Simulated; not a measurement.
# Geometry relaxation of W5C (part 2 of 2)

Continued. System: W5C (slab, 6 atoms in the cell). Method: DFT PBEsol, scalar-relativistic, plane waves, PAW, no spin polarisation; cutoff 420 eV, 9×9×1 k-mesh, Gaussian smearing of 0.1 eV. The structure derives from an entry of the Crystallography Open Database. The input holds or restrains some coordinates. It belongs to a series of runs on one base structure; here: C put at a bridge W-W site.

Geometry of the input (Å; fractional positions):
```
3.1544  0.0000  0.0000
0.0000  3.1544  0.0000
0.0000  0.0000  25.3087
W  0.5000  0.5000  0.3359
W  0.0000  0.0000  0.3982
W  0.5000  0.5000  0.4591
W  0.0000  0.0000  0.5233
W  0.5000  0.5000  0.5785
C  0.0000  0.5000  0.6496
```

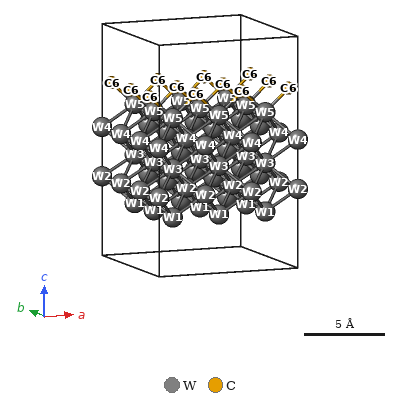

The geometry at step 2 of the log (ball-and-stick view of the 3 × 3 repeat of the cell, with the vacuum cut short, seen slightly off an axis; atoms are numbered from 1 in the order of the input).

What the program printed, continued
```
relax step   3: F+E_penalty+E_count = -51522.50396926 eV  Δ(F+E_penalty+E_count) = -6.020e-1 eV  max|allowed force component| = 4.956e-1 eV/Å  Δτ_max = 0.1950 Å  (6 SCF iters, dr2 threshold 1.00e-4 eV, accepted)
iter 1 solved again at ethr=1.37e-3 eV; its pass at ethr=3.10e-3 eV (dr2=1.02e0 eV) is discarded
SCF iter   1: F=—  HF=-51522.626581 eV  |F-HF|=—  |Δ(HF+E_count)|=         —  Δρ=1.41e-2  dr2=1.05e0  ethr=1.37e-3  p=-0.118 e·Å  D=-8.48e-2 V/Å  ΔV_dip=2.15 eV  dr2_dipole=4.62e-2  V_vac-E_F(+/−)=6.48/4.34 eV  ⟨swp⟩=1.7  Hψ=4665  notcnv=0  defer=37
efield: sawtooth ramp at fractional position 0.9727 (handed on by an earlier solve), width 0.0400; the density the first Hamiltonian is built on has a dipole p = -0.118 e·Å; the dipole correction subtracts the counter field D = -8.48e-2 V/Å, which shifts the + side's vacuum level by +2.15 eV against the − side's; the planar-averaged density in the ramp window peaks in size at 1.7e-6 e/Å³
preconditioner: auto → LDOS  [metal: Δε(μ)=0.021 eV  Ē_g=4.999 eV  σ=0.100 eV  W_gap=0.12  n_scr=44 (ndim 8)  ℏωp=13.6 eV  f_vac=0.580  D(μ)=4.84/eV (n_scr^D=14)  β→1.0]
SCF iter   2: F=—  HF=-51522.541882 eV  |F-HF|=—  |Δ(HF+E_count)|=   8.47e-2  Δρ=4.69e-3  dr2=1.77e-1  ethr=1.37e-3  p=-0.107 e·Å  D=-7.69e-2 V/Å  ΔV_dip=1.95 eV  dr2_dipole=1.12e-2  V_vac-E_F(+/−)=6.28/4.33 eV  ⟨swp⟩=2.6  Hψ=1675  notcnv=0  defer=37
SCF iter   3: F=—  HF=-51522.527772 eV  |F-HF|=—  |Δ(HF+E_count)|=   1.41e-2  Δρ=1.55e-3  dr2=2.24e-2  ethr=2.40e-4  p=-0.113 e·Å  D=-8.11e-2 V/Å  ΔV_dip=2.05 eV  dr2_dipole=2.00e-3  V_vac-E_F(+/−)=6.40/4.34 eV  ⟨swp⟩=2.7  Hψ=1798  notcnv=0  defer=40
SCF iter   4: F=—  HF=-51522.525804 eV  |F-HF|=—  |Δ(HF+E_count)|=   1.97e-3  Δρ=4.17e-4  dr2=1.31e-3  ethr=3.03e-5  p=-0.112 e·Å  D=-8.08e-2 V/Å  ΔV_dip=2.04 eV  dr2_dipole=2.12e-4  V_vac-E_F(+/−)=6.39/4.34 eV  ⟨swp⟩=2.5  Hψ=1539  notcnv=0  defer=40
SCF iter   5: F=—  HF=-51522.525718 eV  |F-HF|=—  |Δ(HF+E_count)|=   8.59e-5  Δρ=1.77e-4  dr2=1.77e-4  ethr=1.77e-6  p=-0.113 e·Å  D=-8.09e-2 V/Å  ΔV_dip=2.05 eV  dr2_dipole=6.90e-6  V_vac-E_F(+/−)=6.39/4.34 eV  ⟨swp⟩=2.8  Hψ=1722  notcnv=0  defer=45
SCF iter   6: F=-51522.525724 eV  HF=-51522.525733 eV  |F-HF|=8.47e-6  |Δ(HF+E_count)|=   1.43e-5  Δρ=4.95e-5  dr2=1.48e-5  ethr=2.07e-8  p=-0.113 e·Å  D=-8.11e-2 V/Å  ΔV_dip=2.05 eV  dr2_dipole=2.54e-6  V_vac-E_F(+/−)=6.39/4.34 eV  ⟨swp⟩=22.7  Hψ=13072  notcnv=0
SCF 4 converged in 6 iterations: F = -51522.525724 eV  dr2 = 1.48e-5
relax step   4: F+E_penalty+E_count = -51522.52572406 eV  Δ(F+E_penalty+E_count) = -2.175e-2 eV  max|allowed force component| = 3.768e-1 eV/Å  Δτ_max = 0.1948 Å  (6 SCF iters, dr2 threshold 1.54e-5 eV, accepted)
SCF iter   1: F=—  HF=-51522.561081 eV  |F-HF|=—  |Δ(HF+E_count)|=         —  Δρ=5.82e-3  dr2=2.44e-1  ethr=1.94e-3  p=-0.113 e·Å  D=-8.11e-2 V/Å  ΔV_dip=2.05 eV  dr2_dipole=2.73e-2  V_vac-E_F(+/−)=6.38/4.33 eV  ⟨swp⟩=3.8  Hψ=2352  notcnv=0  defer=44
efield: sawtooth ramp at fractional position 0.9727 (handed on by an earlier solve), width 0.0400; the density the first Hamiltonian is built on has a dipole p = -0.113 e·Å; the dipole correction subtracts the counter field D = -8.11e-2 V/Å, which shifts the + side's vacuum level by +2.05 eV against the − side's; the planar-averaged density in the ramp window peaks in size at 1.4e-6 e/Å³
preconditioner: auto → LDOS  [metal: Δε(μ)=0.005 eV  Ē_g=4.961 eV  σ=0.100 eV  W_gap=0.03  n_scr=44 (ndim 8)  ℏωp=13.6 eV  f_vac=0.576  D(μ)=6.15/eV (n_scr^D=36)  β→1.0]
SCF iter   2: F=—  HF=-51522.543507 eV  |F-HF|=—  |Δ(HF+E_count)|=   1.76e-2  Δρ=1.52e-3  dr2=1.62e-2  ethr=3.30e-4  p=-0.117 e·Å  D=-8.39e-2 V/Å  ΔV_dip=2.12 eV  dr2_dipole=3.76e-3  V_vac-E_F(+/−)=6.45/4.33 eV  ⟨swp⟩=2.0  Hψ=1610  notcnv=0  defer=42
SCF iter   3: F=—  HF=-51522.543424 eV  |F-HF|=—  |Δ(HF+E_count)|=   8.31e-5  Δρ=9.59e-4  dr2=5.70e-3  ethr=2.19e-5  p=-0.115 e·Å  D=-8.25e-2 V/Å  ΔV_dip=2.09 eV  dr2_dipole=1.14e-4  V_vac-E_F(+/−)=6.41/4.33 eV  ⟨swp⟩=3.4  Hψ=2037  notcnv=0  defer=42
SCF iter   4: F=—  HF=-51522.542776 eV  |F-HF|=—  |Δ(HF+E_count)|=   6.48e-4  Δρ=2.72e-4  dr2=4.28e-4  ethr=7.70e-6  p=-0.115 e·Å  D=-8.26e-2 V/Å  ΔV_dip=2.09 eV  dr2_dipole=2.23e-5  V_vac-E_F(+/−)=6.42/4.33 eV  ⟨swp⟩=2.3  Hψ=1608  notcnv=0  defer=42
SCF iter   5: F=—  HF=-51522.542768 eV  |F-HF|=—  |Δ(HF+E_count)|=   7.81e-6  Δρ=8.77e-5  dr2=5.44e-5  ethr=5.78e-7  p=-0.115 e·Å  D=-8.24e-2 V/Å  ΔV_dip=2.09 eV  dr2_dipole=1.42e-5  V_vac-E_F(+/−)=6.41/4.33 eV  ⟨swp⟩=2.6  Hψ=1640  notcnv=0  defer=41
iter 6 did not close the SCF: its close was put off until two iterations running show no level that it waits for move by more than its bar (scf_convergence_deferred on its scf_iter line)
SCF iter   6: F=-51522.542782 eV  HF=-51522.542783 eV  |F-HF|=5.50e-7  |Δ(HF+E_count)|=   1.46e-5  Δρ=2.31e-5  dr2=1.99e-6  ethr=1.20e-8  p=-0.115 e·Å  D=-8.23e-2 V/Å  ΔV_dip=2.08 eV  dr2_dipole=4.87e-10  V_vac-E_F(+/−)=6.41/4.33 eV  ⟨swp⟩=23.4  Hψ=12803  notcnv=0
SCF iter   7: F=-51522.542783 eV  HF=-51522.542783 eV  |F-HF|=1.20e-7  |Δ(HF+E_count)|=   5.60e-7  Δρ=5.24e-6  dr2=1.28e-7  ethr=2.68e-9  p=-0.114 e·Å  D=-8.23e-2 V/Å  ΔV_dip=2.08 eV  dr2_dipole=3.85e-10  V_vac-E_F(+/−)=6.41/4.33 eV  ⟨swp⟩=11.6  Hψ=9892  notcnv=0
SCF 5 converged in 7 iterations: F = -51522.542783 eV  dr2 = 1.28e-7
relax step   5: F+E_penalty+E_count = -51522.54278319 eV  Δ(F+E_penalty+E_count) = -1.706e-2 eV  max|allowed force component| = 1.273e-2 eV/Å  Δτ_max = 0.0682 Å  (7 SCF iters, dr2 threshold 8.87e-6 eV, accepted)
iter 1 solved again at ethr=1.73e-10 eV; its pass at ethr=3.10e-3 eV (dr2=1.28e-7 eV) is discarded
SCF iter   1: F=—  HF=-51522.542781 eV  |F-HF|=—  |Δ(HF+E_count)|=         —  Δρ=5.25e-6  dr2=1.28e-7  ethr=1.73e-10  p=-0.114 e·Å  D=-8.23e-2 V/Å  ΔV_dip=2.08 eV  dr2_dipole=3.31e-10  V_vac-E_F(+/−)=6.41/4.33 eV  ⟨swp⟩=1.0  Hψ=2850  notcnv=0
efield: sawtooth ramp at fractional position 0.9727 (handed on by an earlier solve), width 0.0400; the density the first Hamiltonian is built on has a dipole p = -0.114 e·Å; the dipole correction subtracts the counter field D = -8.23e-2 V/Å, which shifts the + side's vacuum level by +2.08 eV against the − side's; the planar-averaged density in the ramp window peaks in size at 1.3e-6 e/Å³
preconditioner: auto → LDOS  [metal: Δε(μ)=0.029 eV  Ē_g=4.955 eV  σ=0.100 eV  W_gap=0.16  n_scr=44 (ndim 8)  ℏωp=13.6 eV  f_vac=0.576  D(μ)=5.90/eV (n_scr^D=36)  β→1.0]
SCF iter   2: F=-51522.542783 eV  HF=-51522.542783 eV  |F-HF|=4.95e-9  |Δ(HF+E_count)|=   2.47e-6  Δρ=3.56e-6  dr2=6.68e-8  ethr=1.35e-10  p=-0.114 e·Å  D=-8.22e-2 V/Å  ΔV_dip=2.08 eV  dr2_dipole=9.14e-12  V_vac-E_F(+/−)=6.41/4.33 eV  ⟨swp⟩=10.3  Hψ=9657  notcnv=0
SCF 6 converged in 2 iterations: F = -51522.542783 eV  dr2 = 6.68e-8
relax step   6: F+E_penalty+E_count = -51522.54278320 eV  Δ(F+E_penalty+E_count) = -1.728e-8 eV  max|allowed force component| = 1.307e-2 eV/Å  Δτ_max = 0.0000 Å  (2 SCF iters, accepted)
WARN: The input density's exchange-correlation potential varies sharply where the density is thin. Do not read a vacuum level from v_tot or v_xc, or from such a field of the output density. On a cell that repeats whose density bears no net charge and no dipole along the vacuum's axis use v_es (v_loc + v_h of the components); under efield.dipole_correction with no amplitude use v_es + v_field, which holds any external_charges[].barrier, or the levels of the report's work_function block, which leave it out; under a non-zero efield.amplitude the vacuum is tilted and has no level; on a cell that repeats and bears such a dipole with no correction it is tilted too, and efield.dipole_correction with no amplitude gives each side of its ramp a level where efield: is served; in a cell that repeats whose density bears a net charge (total_charge, or a fill off its count) it is curved and has none; of a slab under crystal.periodic whose density bears no net charge use v_es, which has a level on each side, short of where the two are joined; of another it falls or rises all the way out and has none; of a slab beside external_charges read slab_vacuum_level instead, which it has where they leave it neutral. The grid or the basis barely resolves most such structure, and the values can differ between equally converged runs; as a rule a tighter scf.convergence.dr2_threshold does not remove it. Where the density itself ripples (under the LDA too) a higher basis.ecutwfc lessens it. The files hold the spikes' plane waves up to the density's cutoff. Files: v_tot and the like, and their columns of v_z.tsv (output.write_potential); v_xc and the like, and their columns of v_comp_z.tsv (output.write_potential_components); where files of the output density stand in their place, no point of their own thin density is over the threshold below, and this is of outcome.potential() and, of a run that writes arrays (npy), the arrays of these names. Measured: with its Gaussian average of σ = 0.25 Å subtracted twice, the exchange-correlation potential is over 0.1 eV at 113 of the grid points where the equally averaged density (valence and model cores) is under 1e-3 e/Å³, and 0.140 eV at the most among them, at an averaged density of 1.4e-7 e/Å³. See output.write_potential in the manual, Limitations
SCF converged after 2 iterations
Free energy (F): -51522.542783 eV
Harris-Foulkes:  -51522.542783 eV  (|F-HF|=4.95e-9)
Internal energy: -51522.513299 eV  (E = F + TS)
E sigma→0 (E₀):  -51522.528041 eV
Entropy (-TS):   -0.029484 eV (-4.914 meV/atom)
Fermi energy:    3.747262 eV
Dipole field:    D = -0.082250 V/Å  (p = -0.114464 e·Å, saw-weighted, corrected)
Work function:   Φ+ = 6.4079 eV   Φ− = 4.3263 eV
Levels:          The Fermi level and band energies are counted from a zero that moves with the ramp; work functions are not
--- Per-component energies (eV) ---
  E_band       = -1710.367224
  E_kinetic    = 2327.544680
  E_local      = -97463.508810  (includes V_loc(G=0)·N_el)
  E_nonlocal   = 47.985385
  E_hartree    = 47632.808807
  E_xc         = -1366.262685
  E_vxc        = -1242.597091  (∫ρ·V_xc dr)
  E_paw        = -42275.360029  (= ΣΔE_a)
  E_vpaw       = -641.794449  (= ΣTr[D̂ρ^β])
  E_aug_tail   = -0.000303  (compensation charges beyond the density's cutoff)
  E_efield     = 0.004707  (sawtooth field / dipole correction)
  E_vefield    = -3.572093  (∫n·V_field dr)
  E_ewald      = 39573.144888
  E_core_change = 1.130061  (= ΣΔE_core)
  E_smearing   = -0.029484  (= −TS)
  E_closure    = 0.000000  (closes the sum)
  Σ components = -51522.542783   (vs F -51522.542783, Δ=0.00e0)
--- Forces (eV/Å), atoms counted from 1 ---
  atom   1  W      0.00000000     0.00000000     1.80326046
  atom   2  W      0.00000000     0.00000000    -1.81417751
  atom   3  W      0.00000000     0.00000000    -0.00507423
  atom   4  W      0.00000000     0.00000000    -0.00491717
  atom   5  W      0.00000000     0.00000000     0.00791834
  atom   6  C      0.00000000     0.00000000     0.01306789
  max |Σ_I F_I| component: 7.78e-5 eV/Å
--- Band table (eV; the first three rows and the last of 25) ---
  k-point 0: bands = ["-70.1146", "-70.0671", "-69.9072", "-69.8697", "-69.7428", "-34.6111", "-34.5695", "-34.5599", "-34.5480", "-34.3306", "-34.3006", "-34.2872", "-34.1187", "-34.0479", "-34.0180", "-33.8767", "-33.8377", "-33.7636", "-33.7261", "-33.6895", "-7.2106", "-4.8016", "-2.6433", "-1.6305", "-1.4642", "-0.6172", "-0.4616", "-0.1678", "0.5036", "0.9075", "2.7335", "2.7761", "2.9065", "2.9218", "3.0132", "3.3433", "3.4598", "3.4925", "4.2723", "4.5918", "4.7415", "5.1277", "5.6334", "6.4601", "6.5579"]
  k-point 1: bands = ["-70.1083", "-70.0647", "-69.9067", "-69.8724", "-69.7438", "-34.6673", "-34.6278", "-34.5440", "-34.4913", "-34.4111", "-34.2857", "-34.1973", "-34.1567", "-34.1159", "-33.9234", "-33.8970", "-33.8871", "-33.7491", "-33.7368", "-33.7062", "-7.1075", "-4.5488", "-2.4939", "-1.4904", "-1.2409", "-0.5815", "-0.3735", "0.0647", "0.4884", "0.9892", "2.2226", "2.4802", "2.5114", "2.6378", "3.1582", "3.4684", "3.6208", "3.7010", "3.9590", "4.6766", "4.8700", "5.3037", "5.9945", "6.0139", "6.3663"]
  k-point 2: bands = ["-70.0913", "-70.0587", "-69.9071", "-69.8791", "-69.7464", "-34.7802", "-34.7220", "-34.5067", "-34.4712", "-34.4430", "-34.2436", "-34.2374", "-34.1533", "-34.1087", "-33.9365", "-33.9177", "-33.8930", "-33.8153", "-33.7483", "-33.6994", "-6.8476", "-3.8410", "-2.1872", "-1.2534", "-0.6679", "-0.5487", "-0.2529", "0.4261", "0.7809", "1.3012", "1.7372", "2.0058", "2.0192", "2.4300", "2.9507", "3.1071", "3.5599", "3.6633", "4.3354", "4.8484", "4.9115", "5.2959", "5.4391", "5.8077", "6.4865"]
  k-point 24: bands = ["-70.0438", "-70.0340", "-69.9144", "-69.8762", "-69.7412", "-34.9342", "-34.9199", "-34.6260", "-34.5879", "-34.4136", "-34.4018", "-34.3097", "-34.2670", "-34.1441", "-34.0990", "-34.0441", "-33.9803", "-33.9329", "-33.7673", "-33.7442", "-5.0372", "-1.8102", "-1.7092", "-0.6598", "-0.3278", "0.4240", "0.4481", "0.6213", "0.6959", "1.1914", "1.3314", "1.5164", "2.2027", "2.7467", "3.1221", "4.0162", "5.1799", "5.4422", "5.4914", "5.6791", "5.8651", "6.3450", "6.5329", "6.7350", "7.0768"]
--- Relaxed structure (6 steps of the walk, 6 accepted, 0 SCFs on fresh bases) ---
  F+E_penalty+E_count = -51522.54278320 eV   max|allowed force component| = 1.307e-2 eV/Å
  atoms:
    - { symbol: W, position: [0.49999999999999994, 0.49999999999999994, 0.3358526158] }
    - { symbol: W, position: [0.0, 0.0, 0.39817027169999997] }
    - { symbol: W, position: [0.49999999999999994, 0.49999999999999994, 0.46034292500007745] }
    - { symbol: W, position: [0.0, 0.0, 0.5206699792898771] }
    - { symbol: W, position: [0.49999999999999994, 0.49999999999999994, 0.5863364849845093] }
    - { symbol: C, position: [0.0, 0.49999999999999994, 0.6306053850760802] }
```

Trajectory as extended XYZ (Å, eV, eV/Å), 6 frames, from step=1 to step=6
```
6
Lattice="3.1544 0.0000 0.0000 0.0000 3.1544 0.0000 0.0000 0.0000 25.3087" Properties=species:S:1:pos:R:3:forces:R:3 step=1 energy=-51520.40733
W     1.5772    1.5772    8.5000    0.0000   0.0000   1.4128
W     0.0000    0.0000   10.0772    0.0000   0.0000  -1.3927
W     1.5772    1.5772   11.6200    0.0000   0.0000  -0.3201
W     0.0000    0.0000   13.2442    0.0000   0.0000  -1.2396
W     1.5772    1.5772   14.6408    0.0000   0.0000   5.4759
C     0.0000    1.5772   16.4408    0.0000   0.0000  -3.9359
6
Lattice="3.1544 0.0000 0.0000 0.0000 3.1544 0.0000 0.0000 0.0000 25.3087" Properties=species:S:1:pos:R:3:forces:R:3 step=2 energy=-51521.90195
W     1.5772    1.5772    8.5000    0.0000   0.0000   1.6635
W     0.0000    0.0000   10.0772    0.0000   0.0000  -1.9478
W     1.5772    1.5772   11.6056    0.0000   0.0000   0.8191
W     0.0000    0.0000   13.2251    0.0000   0.0000  -0.1125
W     1.5772    1.5772   14.8358    0.0000   0.0000   2.9985
C     0.0000    1.5772   16.2813    0.0000   0.0000  -3.4217
6
Lattice="3.1544 0.0000 0.0000 0.0000 3.1544 0.0000 0.0000 0.0000 25.3087" Properties=species:S:1:pos:R:3:forces:R:3 step=3 energy=-51522.50397
W     1.5772    1.5772    8.5000    0.0000   0.0000   1.8961
W     0.0000    0.0000   10.0772    0.0000   0.0000  -1.5551
W     1.5772    1.5772   11.6614    0.0000   0.0000   0.4956
W     0.0000    0.0000   13.2418    0.0000   0.0000  -0.3107
W     1.5772    1.5772   14.9533    0.0000   0.0000  -0.3062
C     0.0000    1.5772   16.0864    0.0000   0.0000  -0.2169
6
Lattice="3.1544 0.0000 0.0000 0.0000 3.1544 0.0000 0.0000 0.0000 25.3087" Properties=species:S:1:pos:R:3:forces:R:3 step=4 energy=-51522.52572
W     1.5772    1.5772    8.5000    0.0000   0.0000   1.7243
W     0.0000    0.0000   10.0772    0.0000   0.0000  -2.0710
W     1.5772    1.5772   11.6384    0.0000   0.0000  -0.3226
W     0.0000    0.0000   13.1286    0.0000   0.0000   0.3768
W     1.5772    1.5772   14.7749    0.0000   0.0000   0.2337
C     0.0000    1.5772   15.8916    0.0000   0.0000   0.0578
6
Lattice="3.1544 0.0000 0.0000 0.0000 3.1544 0.0000 0.0000 0.0000 25.3087" Properties=species:S:1:pos:R:3:forces:R:3 step=5 energy=-51522.54278
W     1.5772    1.5772    8.5000    0.0000   0.0000   1.8031
W     0.0000    0.0000   10.0772    0.0000   0.0000  -1.8140
W     1.5772    1.5772   11.6507    0.0000   0.0000  -0.0049
W     0.0000    0.0000   13.1775    0.0000   0.0000  -0.0053
W     1.5772    1.5772   14.8394    0.0000   0.0000   0.0085
C     0.0000    1.5772   15.9598    0.0000   0.0000   0.0127
6
Lattice="3.1544 0.0000 0.0000 0.0000 3.1544 0.0000 0.0000 0.0000 25.3087" Properties=species:S:1:pos:R:3:forces:R:3 step=6 energy=-51522.54278
W     1.5772    1.5772    8.5000    0.0000   0.0000   1.8033
W     0.0000    0.0000   10.0772    0.0000   0.0000  -1.8142
W     1.5772    1.5772   11.6507    0.0000   0.0000  -0.0051
W     0.0000    0.0000   13.1775    0.0000   0.0000  -0.0049
W     1.5772    1.5772   14.8394    0.0000   0.0000   0.0079
C     0.0000    1.5772   15.9598    0.0000   0.0000   0.0131
```

Summary

```csv
quantity,value
outcome,converged under the restraints of the input
electrons treated,74
free energy,−51522.5428 eV
"work function, top face",6.41 eV
"work function, bottom face",4.33 eV
Fermi energy,3.747 eV
gap on the k-point mesh,none (metallic)
final volume,251.82 Å³
work function (upper face),6.41 eV
"largest force (length of the vector) at the end, held atoms and coordinates included",1.814 eV/Å
hardware,"2 threads of Intel Xeon @ 2.50GHz (Skylake/Cascade Lake), 32 GiB of memory available, shared host"
wall time,85 s (CPU time 2.8 min)
peak memory,0.64 GiB
```

The program warns: the exchange-correlation potential is rough where the density is thin. Spin–orbit coupling is left out, which matters for W.
